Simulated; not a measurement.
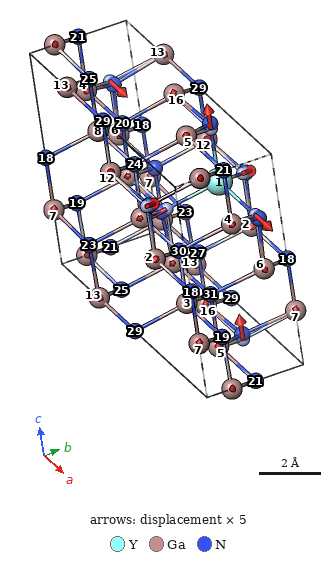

A relaxation of a defect cell of composition YGa15N16 (coarse preliminary run). The starting structure is drawn faded, the final one solid; red arrows show the displacements, magnified 5 times.

Style: ball-and-stick. Shown: the cell of the calculation (origin shifted), slightly off an axis.

Case: Y on a Ga site (a), charge +0, atoms relaxed at the host's cell.

Method: DFT PBE, scalar-relativistic, plane waves, PAW. (plane-wave cutoff 420 eV; k-point mesh 1 × 1 × 1; occupations gaussian; smearing width 0.01 eV; no spin polarisation; atoms relaxed in a fixed cell; force threshold 0.025 eV/Å; at most 45 steps)

Question: What did the optimiser do to the structure, and how much energy did it gain?

Answer: The largest moves, 0.19 Å, are those of N atoms. By element the largest moves are N 0.19 Å, Ga 0.05 Å. Y stays in place. The lattice vectors keep their values. Some distances before and after: N–Y 1.970 → 2.164 Å, Ga–N 1.970 → 1.938 Å, Ga–N 1.970 → 1.974 Å. Bond angles that change, for instance: N–Ga–N 109.5° → 105.1°, Y–N–Ga 109.5° → 105.3°, Ga–N–Ga 109.5° → 112.7°. After 3 geometry steps the energy has fallen by 1.807 eV per cell of the calculation. Largest force component: 2.8 eV/Å at the start, 0.016 eV/Å at the end. The run took 10 s on 4 threads of Intel(R) Xeon(R) Processor @ 2.70GHz (shared host), peak memory 0.61 GiB.

Limits of the set-up: the periodic images lie only 7.9 Å apart, so the values are limited by the cell's size.
